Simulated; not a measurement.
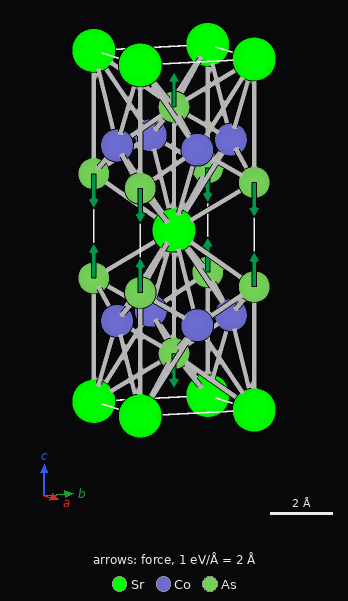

Starting geometry of a crystal of SrCo$_{2}$As$_{2}$ (set up in I4/mmm) with the computed forces as green arrows. A ball-and-stick model of the conventional cell (2 times the calculation's cell), seen slightly off an axis. Lengths and directions refer to the drawn axes.

Case: no spin polarisation.

Level of theory: DFT PBE, scalar-relativistic, plane waves, PAW. Settings: plane-wave cutoff 420 eV; k-point mesh 12 × 12 × 12; occupations gaussian; smearing width 0.1 eV; no spin polarisation; cell and atoms relaxed; force threshold 0.01 eV/Å; at most 60 steps.

What follows when this structure is relaxed?

It isn't relaxed: the largest force vector, on As atoms, is 0.58 eV/Å. The atoms end up moving mostly along the starting forces (cosine between the two patterns 1.00). The largest moves relative to the cell, 0.060 Å, are those of As atoms. Co and Sr stay in place. The drawn cell changes as follows: a = b 3.982 → 3.877 Å (−2.6 %), c 11.449 → 12.134 Å (+6.0 %); the volume changes by +0.5 %. Some distances before and after: As–Sr 4.023 → 4.323 Å, Co–Sr 3.486 → 3.600 Å, As–Sr 3.290 → 3.249 Å, As–Co 2.304 → 2.329 Å. The space group stays I4/mmm (No. 139). After 5 accepted moves (7 points after the start) the energy has fallen by 67.7 meV per cell of the calculation. The largest force component goes from 0.58 to 0.00099 eV/Å. The pressure goes from 1.81 to 0.02 GPa. At 2 points the geometry stayed and the basis and grid were re-selected for the new cell (energy shift of 1.7 meV per cell of the calculation at most each time). Cost: 7.4 min on 1 thread of Arm Neoverse V1, on a shared host, peak memory 0.78 GiB.
